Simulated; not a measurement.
LiMo13S26 (cell with a defect)

```xyz
40
Lattice="1.5926 6.4364 7.4383 -6.3704 -1.8390 7.4383 4.7778 -4.5974 7.4383" Properties=species:S:1:pos:R:3 pbc="T T T"
Mo   -3.1929   -1.8391    7.4226
Mo   -0.0008   -0.0005   22.3052
Mo   -0.0035   -1.8401    7.4266
Mo    0.0029   -3.6757   14.8689
Mo   -1.5929    0.9214    7.4268
Mo   -1.5906   -0.9228   14.8740
Mo   -3.1860    1.8335   14.8692
Mo    3.1873   -1.8457    7.4227
Mo    1.5935    0.9171    7.4269
Mo    1.5928   -0.9158   14.8735
Mo    0.0031    3.6826    7.4225
Mo   -0.0045    1.8373   14.8735
Mo    3.1793    1.8408   14.8683
S     3.1793   -0.0106    8.9916
S    -0.0010   -0.0006    8.9904
S     0.0027   -1.8215   16.4570
S     1.5862    2.7584    8.9926
S    -1.5793    0.9072   16.4571
S     0.0020    5.5189    8.9929
S     1.5946   -2.7550    8.9921
S    -1.5824    2.7587    8.9914
S     1.5751    0.9133   16.4562
S    -4.7826   -2.7573    8.9935
S    -1.5996   -2.7497    8.9912
S     4.7773   -2.7633    8.9935
S    -3.1841   -0.0053    8.9922
S    -3.1832   -1.8400   13.3037
S    -0.0009   -0.0004    5.8620
S     0.0030   -1.8305   13.3052
S     1.5955    2.7559    5.8619
S    -1.5880    0.9109   13.3054
S     4.7737    0.9256   13.2878
S     1.5882   -2.7608    5.8615
S     3.1833   -1.8371   13.3034
S     1.5815    0.9179   13.3045
S    -3.1907    3.6709   13.2878
S    -0.0029    3.6753   13.3033
S    -1.5862   -4.5987   13.2877
S    -3.1865    0.0036    5.8620
Li   -0.0127   -0.0076   18.7555
```

Spin-polarised.

Computed with an electronic-structure code, DFT PBE, scalar-relativistic, plane waves, PAW.

**What can the converged valence pseudo-density and electron localisation function tell about the bonding?**

Mo–S (2.42 Å): ρ at the midpoint is about 0.58 e/Å³; the ELF peaks at about 0.85 in the valence shell of S, 0.8 Å from its nucleus, and is about 0.45 at the midpoint.
Li–S (2.70 Å): ρ at the midpoint is about 0.18 e/Å³; the ELF peaks at about 0.90 in the valence shell of S, 0.9 Å from its nucleus, and is about 0.75 at the midpoint.

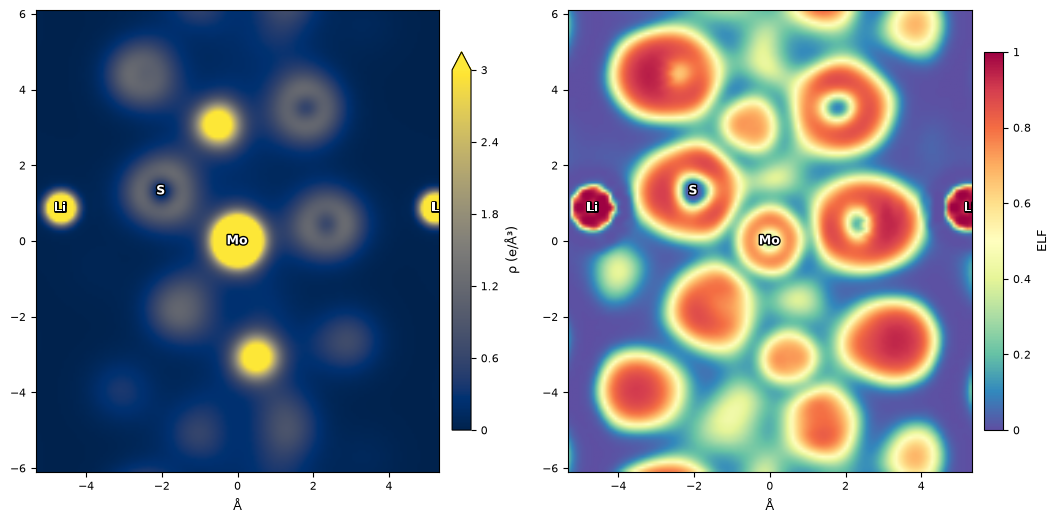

Computed valence pseudo-density and electron localisation function on the (110) plane of the calculation cell, in this order. Atoms just off the plane (Mo, 0.6 Å away and S, 0.3 Å away) can leave unmarked features too.

Time and hardware: the PBE relaxation behind this (40 atoms in its input) needed 2.9 min (wall time) on 4 threads of Intel Xeon 6975P-C (Granite Rapids), with a peak memory of 3.8 GiB. Command: `dft run input.yaml --threads 4 --pin off --max-ram 10240MiB --backend cpu --events-out ev --progress --plain --runs-dir out`. The host was shared with other jobs. The program was a development build.
